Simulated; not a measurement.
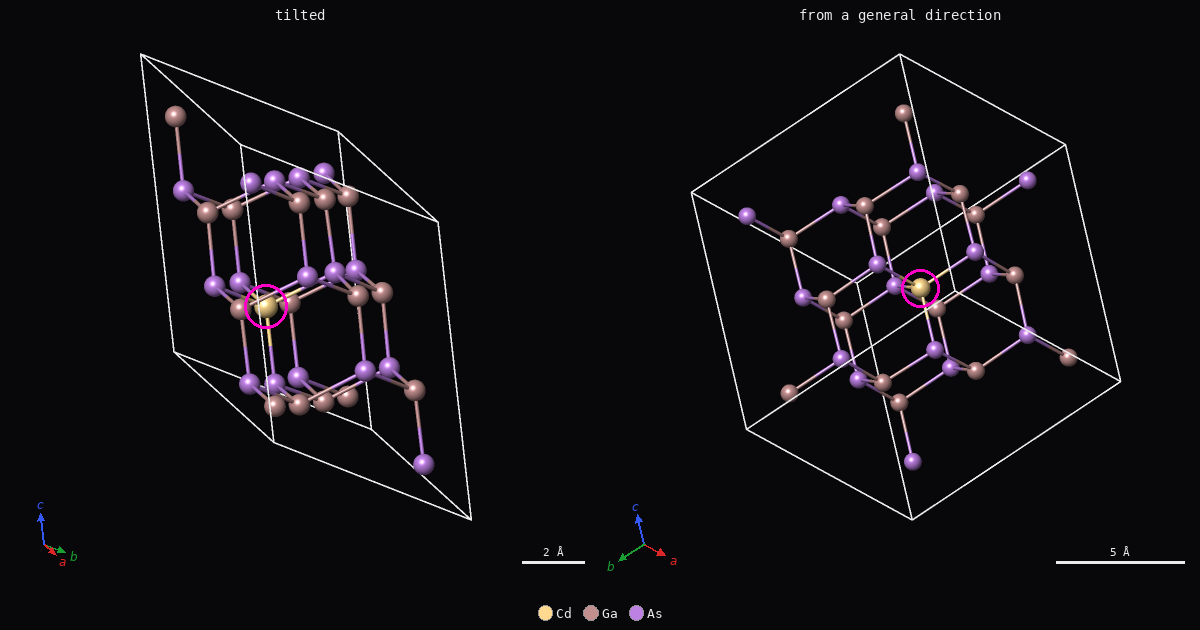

The structure above is drawn in ball-and-stick style and viewed slightly off an axis and from a general direction. One supercell is framed, with atoms on its boundary repeated. The host is GaAs, in a cell of 32 sites, and the cell carries a charge of -1. A ring marks the defect's site.

What defect is present?

Answer. Cadmium on a gallium site (a substitutional impurity). It is bonded to four As in a tetrahedral arrangement at about 2.6 Å.

The atoms were relaxed in the host's cell with the program, DFT PBEsol, scalar-relativistic, plane waves, PAW.

Timing: the PBEsol relaxation behind this (32 atoms in its input) needed 8.5 min of wall time on 4 threads of Arm Neoverse V1, with a peak memory of 4.9 GiB. The machine was shared with other jobs. The program was a development build.
